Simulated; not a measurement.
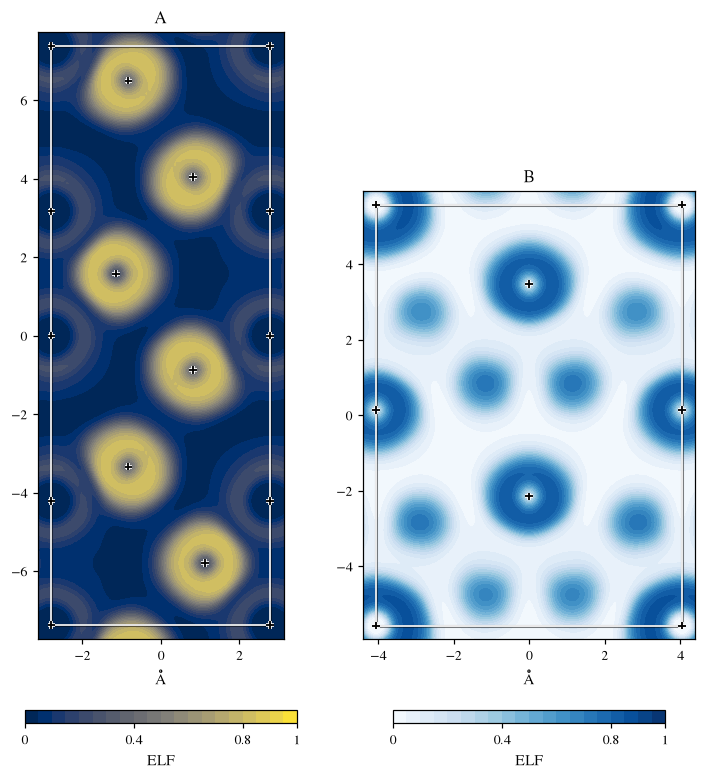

The electron localisation function of 2 systems, each on a plane through atoms (crosses mark nuclei in the plane).

Computed with an electronic-structure code, DFT PBE, scalar-relativistic, plane waves, PAW.

System 1: In16SO23 (cell with a defect), the (101) plane of the calculation cell. 

```cif
data_structure
_symmetry_space_group_name_H-M 'P 1'
_symmetry_Int_Tables_number 1
_cell_length_a 8.1019
_cell_length_b 8.1019
_cell_length_c 8.1019
_cell_angle_alpha 86.966
_cell_angle_beta 86.966
_cell_angle_gamma 86.966
_cell_volume 529.66
loop_
_atom_site_label
_atom_site_type_symbol
_atom_site_fract_x
_atom_site_fract_y
_atom_site_fract_z
_atom_site_occupancy
In1 In 0.64391 0.63794 0.64194 1
In2 In 0.14396 0.14022 0.64521 1
In3 In 0.14217 0.65378 0.13743 1
In4 In 0.64022 0.13905 0.13021 1
In5 In 0.86257 0.84622 0.85783 1
In6 In 0.35479 0.35978 0.85604 1
In7 In 0.35806 0.86206 0.35609 1
In8 In 0.86979 0.36095 0.35978 1
In9 In 0.32594 0.37115 0.35053 1
In10 In 0.85575 0.86080 0.35812 1
In11 In 0.86368 0.36248 0.85895 1
In12 In 0.36031 0.85312 0.85580 1
In13 In 0.14105 0.13752 0.13632 1
In14 In 0.64188 0.63920 0.14425 1
In15 In 0.64947 0.12885 0.67406 1
In16 In 0.14420 0.64688 0.63969 1
S1 S 0.59055 0.25000 0.40945 1
O1 O 0.10205 0.75208 0.39613 1
O2 O 0.10292 0.25000 0.89708 1
O3 O 0.60387 0.74792 0.89795 1
O4 O 0.24096 0.40080 0.60287 1
O5 O 0.75464 0.89209 0.60658 1
O6 O 0.75322 0.39852 0.09978 1
O7 O 0.25279 0.89867 0.09859 1
O8 O 0.39342 0.60791 0.24536 1
O9 O 0.90022 0.10148 0.24678 1
O10 O 0.90141 0.60133 0.74721 1
O11 O 0.39713 0.09920 0.75904 1
O12 O 0.40129 0.75000 0.59871 1
O13 O 0.90302 0.25080 0.60708 1
O14 O 0.89755 0.75000 0.10245 1
O15 O 0.39292 0.24920 0.09698 1
O16 O 0.60402 0.39767 0.76169 1
O17 O 0.10450 0.89626 0.75062 1
O18 O 0.09654 0.40562 0.23517 1
O19 O 0.60181 0.89464 0.24509 1
O20 O 0.75491 0.60536 0.39819 1
O21 O 0.23831 0.10233 0.39598 1
O22 O 0.24938 0.60374 0.89550 1
O23 O 0.76483 0.09438 0.90346 1
```

System 2: In2O3, the (100) plane of the conventional cell. Space group R-3c; a structure from a database of computed crystals, not necessarily the ambient phase.

```
In O
1.0
     5.57524    0.00000    0.00000
    -2.78762    4.82830    0.00000
     0.00000    0.00000   14.75709
In O
12 18
Direct
  0.00000 0.00000 0.14280
  0.66667 0.33333 0.47613
  0.33333 0.66667 0.80946
  0.33333 0.66667 0.02387
  0.00000 0.00000 0.35720
  0.66667 0.33333 0.69054
  0.66667 0.33333 0.19054
  0.33333 0.66667 0.52387
  0.00000 0.00000 0.85720
  0.33333 0.66667 0.30946
  0.00000 0.00000 0.64280
  0.66667 0.33333 0.97613
  0.29657 0.29657 0.25000
  0.96323 0.62990 0.58333
  0.62990 0.96323 0.91667
  0.00000 0.70343 0.25000
  0.66667 0.03677 0.58333
  0.33333 0.37010 0.91667
  0.70343 0.00000 0.25000
  0.37010 0.33333 0.58333
  0.03677 0.66667 0.91667
  0.37010 0.03677 0.08333
  0.03677 0.37010 0.41667
  0.70343 0.70343 0.75000
  0.96323 0.33333 0.08333
  0.62990 0.66667 0.41667
  0.29657 0.00000 0.75000
  0.66667 0.62990 0.08333
  0.33333 0.96323 0.41667
  0.00000 0.29657 0.75000
```

Match each panel to its system.

Answer. Panel A is system 2, In2O3: the plane holds In and O. In–O (2.16 Å): the ELF peaks at about 0.80 in the valence shell of O, 0.6 Å from its nucleus, and is about 0.15 at the midpoint (no localised pair shows between them). Panel B is system 1, In16SO23: the plane holds S and O.

Wall times: PBE cell relaxation (10 atoms), 18 s; PBE relaxation (40 atoms), 70 s. They ran on 8 threads of Arm Neoverse V1. Launch command: `dft run input.yaml --threads 8 --pin off --max-ram 16384MiB --backend cpu --events-out ev --progress --plain --runs-dir out`. The times give a sense of scale, and aren't a controlled comparison. The hosts were shared, and the program was a development build.
